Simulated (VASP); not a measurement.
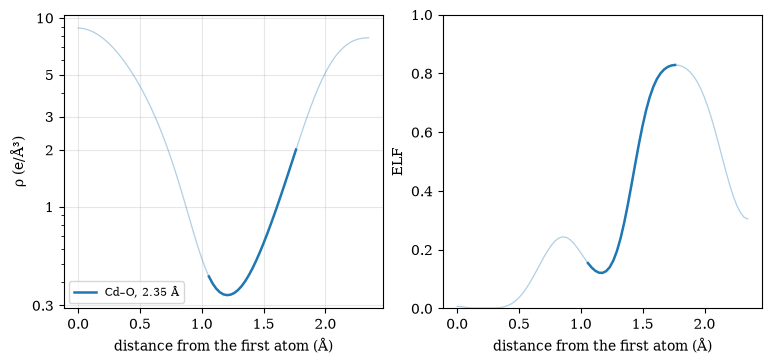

*CdO. Valence pseudo-density and electron localisation function along straight lines between neighbouring atoms. Thin, pale parts lie inside the atomic spheres.*

Space group Fm-3m; computed pressure about 6 GPa in this cell.

Method: VASP Kohn-Sham DFT of a periodic cell, PBE, VASP PAW PBE potentials, gw, light in VASP.

The density is the valence pseudo-density of a PAW calculation; it isn't the true density close to the nuclei.

### What can be read from the curves?

Cd–O (2.35 Å): ρ at the midpoint is about 0.34 e/Å³; the ELF is about 0.10 at the midpoint; no localised pair shows between them.

The PBE single point behind this (2 atoms in its input) needed 5.9 s (wall time) on one MPI rank of Intel Xeon 6975P-C (Granite Rapids). Launch command: `mpirun -np 1 vasp_std > vasp.out`. The host was shared with other jobs.
